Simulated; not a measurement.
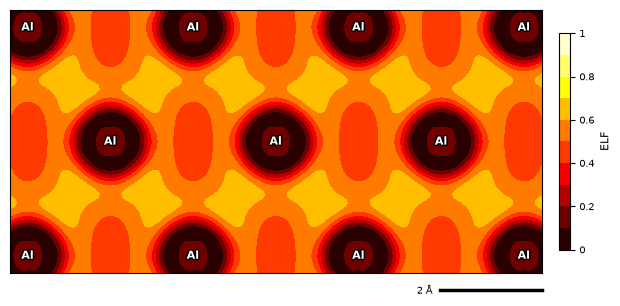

Figure. Al. Electron localisation function on the (101) plane of the conventional cell.

Space group I4/mmm; a structure from a database of computed crystals, not necessarily the ambient phase; changed on purpose from its base cell (strain +0.025 along x and y, -0.025 along z, atoms carried along); computed without spin polarisation.

Method: DFT r2SCAN, scalar-relativistic, plane waves, PAW.

Core electrons are frozen (PAW), and the valence fields are smoothed inside the atomic spheres.

**Read the bonding off the picture.**

- The section cuts through Al sites.
- Al–Al (2.78 Å): the ELF peaks at about 0.65 between the atoms.

Time and hardware: the r2SCAN single point behind this took 26 s (wall time) on one thread of Intel Xeon at 2.5 GHz (Skylake/Cascade Lake), with a peak memory of 0.46 GiB. The host was shared, and the program was a development build.
